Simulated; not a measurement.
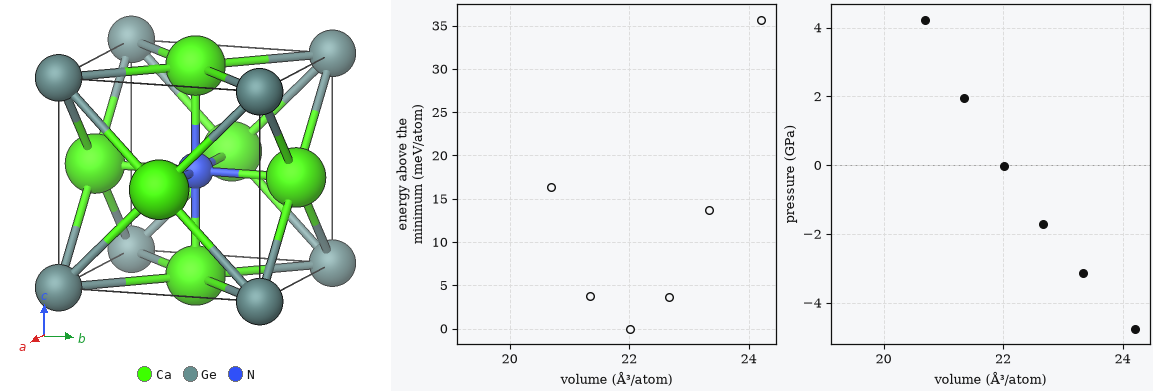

Plotted: energy above the minimum and pressure against volume for Ca₃GeN, space group Pm-3m (No. 221). The conventional cell is drawn beside the plot.

Cell as given: a = 4.792 Å, b = 4.792 Å, c = 4.792 Å, α = 90.00°, β = 90.00°, γ = 90.00°; 5 atoms.

Method: third-order Birch-Murnaghan fit to density functional energies at scaled volumes of the given relaxed cell, shape and atoms relaxed at each volume (as far as symmetry leaves them free); energies count from the fitted minimum; plane waves with PAW datasets, Γ-centred k mesh. Level: r2SCAN, no spin polarisation.

wave cutoff 500 eV; k mesh 8×8×8; occupations Gaussian; smearing width 0.1 eV.

The points at volume 19.369 Å³/atom and 20.029 Å³/atom are left out of the plot. What values does the calculation give there?

```
volume (Å³/atom)  energy above the minimum (meV/atom)  pressure (GPa)
          19.369                                 73.8           10.03
          20.029                                 39.1            6.90
```

Caveats: no spin polarisation, a magnetic state may lie lower.

Wall times with 5 atoms in the input, where recorded: r2SCAN single point (7 runs), 19 to 24 s each on one thread of Arm Neoverse V1; r2SCAN cell relaxation, 1.9 min on one thread of Arm Neoverse N1. The times give a sense of scale, and aren't a controlled comparison. The hosts were shared, and the program was a development build.
